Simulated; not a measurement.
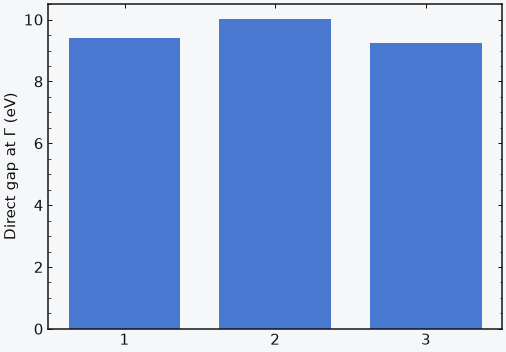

Direct gap at Γ, by several methods on one cell of CsCl-type TlCl, space group Pm-3m, 2 atoms in the cell, volume scaled by a factor 0.96; cubic a = 3.782 Å. All runs are without spin-orbit coupling and carry no moments. The smallest gap is indirect or lies off these points.

> Which column is which method? They are PBEsol, r2SCAN and PBE.

1 is PBE; 2 is r2SCAN; 3 is PBEsol.

| method | program | Γ (eV) |
| --- | --- | --- |
| PBEsol | LAPW | 9.25 |
| PBE | LAPW | 9.41 |
| r2SCAN | LAPW | 10.02 |

Settings. PBEsol: all-electron LAPW, 7×7×7 k mesh, Fermi-Dirac smearing of 0.05 eV. PBE: all-electron LAPW, 7×7×7 k mesh, Fermi-Dirac smearing of 0.05 eV. r2SCAN: all-electron LAPW, 7×7×7 k mesh, Fermi-Dirac smearing of 0.05 eV.

These are three of the 5 methods that were run on this cell. Spin-orbit coupling is left out, which matters for Tl. Over all k points computed the smallest gap is 2.36 eV in PBEsol, 2.48 eV in PBE and 2.88 eV in r2SCAN, and a mesh with an odd division can miss a smaller one.

Time and hardware: 3 timed runs behind this (inputs of 2 atoms) needed 2.3 to 6.4 s of wall time each, on one thread of various AMD EPYC, Arm Neoverse and Intel Xeon processors. The hosts were shared, so the times are rough. The program was a development build.
